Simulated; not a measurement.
This input was run:

```
crystal:
  lattice:
    - [3.8677060746, 0.0, 0.0]
    - [-1.9338530373, 3.349531715, 0.0]
    - [0.0, 0.0, 28.0644396925]
  atoms:
    - { symbol: Si, position: [0.7643081463, 0.2356918537, 0.5845527283] }
    - { symbol: Co, position: [0.430369085, 0.569630915, 0.5998663888] }
    - { symbol: Si, position: [0.0959600519, 0.9040399481, 0.6324413293] }
    - { symbol: Si, position: [0.4293936359, 0.5706063641, 0.6874459969] }
    - { symbol: Co, position: [0.0960710362, 0.9039289638, 0.7124030161] }
    - { symbol: Si, position: [0.7627902632, 0.2372097368, 0.7361194615] }
basis:
  ecutwfc: 420
kpoints:
  mp_grid: { grid: [9, 9, 1] }
hamiltonian:
  xc: pbe
scf:
  occupations: { method: gaussian, width: 0.1 }
output:
  forces: true
  stress: true
  eigenvalues: true
efield:
  axis: 3
  dipole_correction: true
  ramp_width: 0.04
```

Command:
```bash
dft run input.yaml --threads 4 --pin off --max-ram 10240MiB --backend cpu --events-out ev --progress --plain --runs-dir out
```

What does the potential across the slab give for the work function?

The work function is 5.11 eV at the right face and 5.19 eV at the left. The vacuum levels differ by 0.08 eV, so the slab carries a dipole along its normal. The outermost atoms are 4.3 Å apart, which leaves 23.8 Å of vacuum in a cell 28.1 Å high.

The run has no spin polarisation, so a magnetic state may lie lower. The atoms aren't at rest in this cell (largest force 1.3 eV/Å), so the relaxed material can differ.

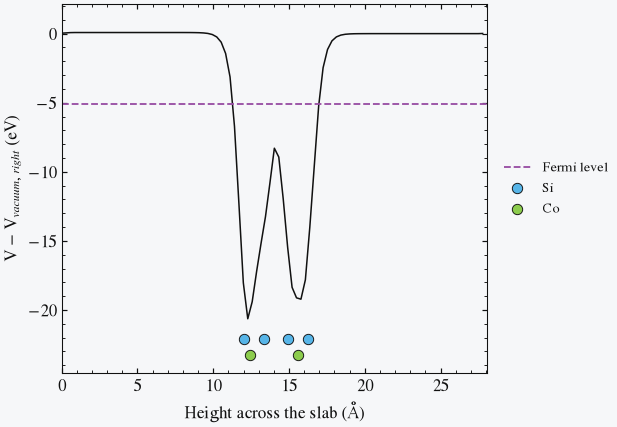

Plane-averaged electrostatic potential energy of an electron across the slab; circles at the bottom mark the heights of the atoms.

The PBE single point behind this (6 atoms in its input) needed 6.4 s on 4 threads of Intel Xeon Platinum 8488C (Sapphire Rapids), with a peak memory of 0.78 GiB. The host was shared, so the time is rough. The program was a development build.
